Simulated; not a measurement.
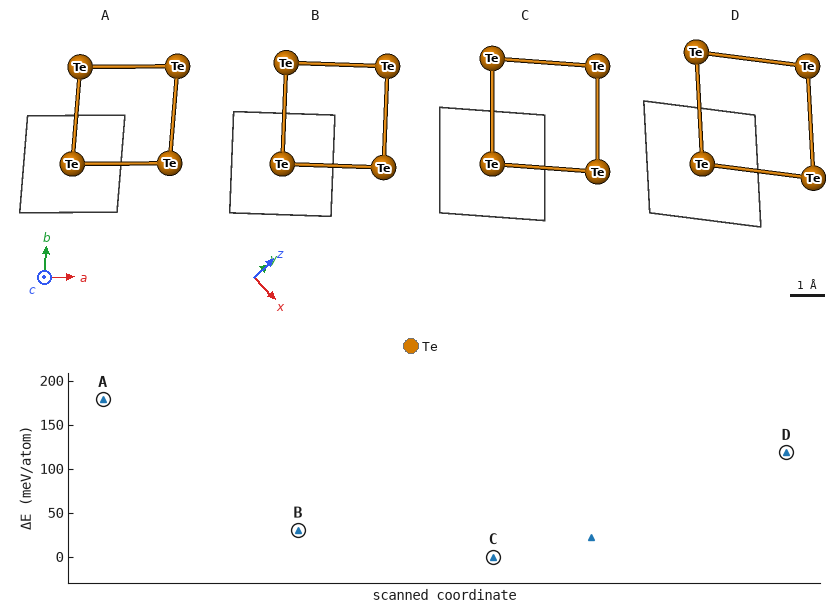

A scan of crystalline Te (R-3m) along one coordinate. x, y and z are the Cartesian axes of the input. The picture is a ball-and-stick view of the cell of the calculation, repeated 2 × 2 × 3 with one cell outlined, seen along the c axis.

All numbers below come from DFT LDA, scalar-relativistic, plane waves, PAW. Set-up: plane-wave cutoff 420 eV; k-point mesh 15 × 15 × 15; occupations gaussian; smearing width 0.15 eV; no spin polarisation. Energies (free energies at the smearing named) are counted from the cell as listed in its source, which wasn't relaxed.

> What is being scanned?

The cell is strained along x alone, with the atoms kept at their fractional coordinates. In the frames the strain is −0.15 (A), −0.075 (B), 0.00 (C), 0.1125 (D). The lowest computed point lies at the strain 0.00 (0.0 meV/atom). The end points stand at 178.5 meV/atom (−0.15) and 118.4 meV/atom (0.1125). The unrelaxed reference is under a pressure of −1.4 GPa, which tilts the curve. The distortion takes the space group from R-3m to C2/m. At the strain −0.15 the cell of the drawing goes a 3.154 → 2.911 Å, b 3.154 → 2.911 Å, α 94.0° → 94.3°, β 94.0° → 94.3°, γ 94.0° → 84.7°.

Time and hardware: 5 of the runs behind this (LDA single point) took 7.9 to 20 s of wall time each (median 18 s), on one thread (processor not recorded). The program was a development build.
